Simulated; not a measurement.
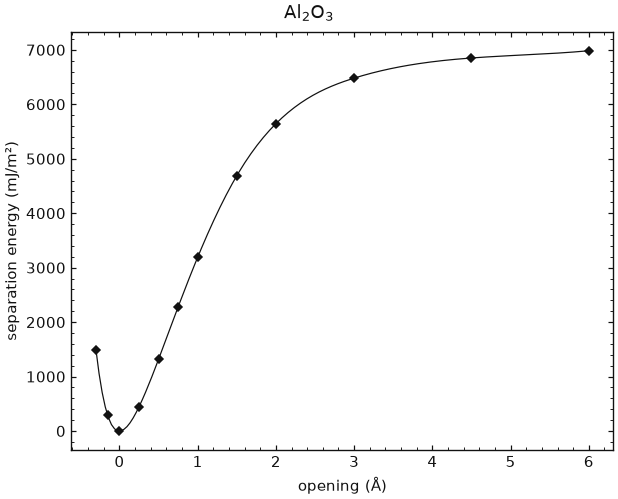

The picture above shows the separation energy against opening for Al₂O₃, space group R3m (No. 160).

Structure:
```
CELL_PARAMETERS angstrom
-1.49411 -2.58787 0.00000
1.49411 -2.58787 0.00000
0.00000 0.00000 17.15392
ATOMIC_POSITIONS crystal
Al 0.00000 0.00000 0.55762
Al 0.33333 0.33333 0.89095
Al 0.66667 0.66667 0.22429
Al 0.00000 0.00000 0.05726
Al 0.33333 0.33333 0.39059
Al 0.66667 0.66667 0.72393
O 0.00000 0.00000 0.72246
O 0.33333 0.33333 0.05579
O 0.66667 0.66667 0.38913
O 0.00000 0.00000 0.16849
O 0.33333 0.33333 0.50182
O 0.66667 0.66667 0.83516
O 0.00000 0.00000 0.94417
O 0.33333 0.33333 0.27750
O 0.66667 0.66667 0.61083
```

Computed with an electronic-structure code: rigid opening of a crystal across a plane by lengthening cell vector c along the normal, one cut a cell, unrelaxed, by plane-wave density functional theory with PAW datasets, free energies less that of the undisturbed cell; scalar-relativistic. Level: LDA, no spin polarisation.

- wave cutoff: 420 eV
- k mesh: 9×9×2
- occupations: Gaussian
- smearing width: 0.05 eV
- k shift: (0, 0, 0) (mesh steps)
- start: relaxed
- height of the cut: 0 (fraction of cell vector c)

From this curve and the settings, what does the calculation give for the traction and gap on the k mesh at the same points?

The traction goes from −128 GPa at opening −0.30 Å to 1 GPa at 6.00 Å, not monotonically, with a high of 38 GPa at 0.50 Å. The gap on the k mesh is closed at 4 of the 12 points and is largest, 4.369 eV, at −0.15 Å.

```csv
opening (Å),traction (GPa),gap on the k mesh (eV)
-0.30,-128,4.317
-0.15,-43,4.369
0.00,0,4.358
0.25,30,3.998
0.50,38,3.175
0.75,38,2.186
1.00,35,1.262
1.50,25,0.105
2.00,14,0.000
3.00,5,0.000
4.50,1,0.000
6.00,1,0.000
```

Keep in mind: gap closes along the scan on a mesh chosen for the insulator; odd k mesh can miss points on the zone edge.

Time and hardware: 12 of the runs behind this (LDA single point; inputs of 15 atoms) took 7.9 to 30 s of wall time each (median 10 s), on 2 threads of Arm Neoverse V1. Launch command: `dft run input.yaml --threads 2 --pin off --max-ram 5120MiB --backend cpu --events-out ev --progress --plain --runs-dir out`. The hosts were shared, so the times are rough. The program was a development build.
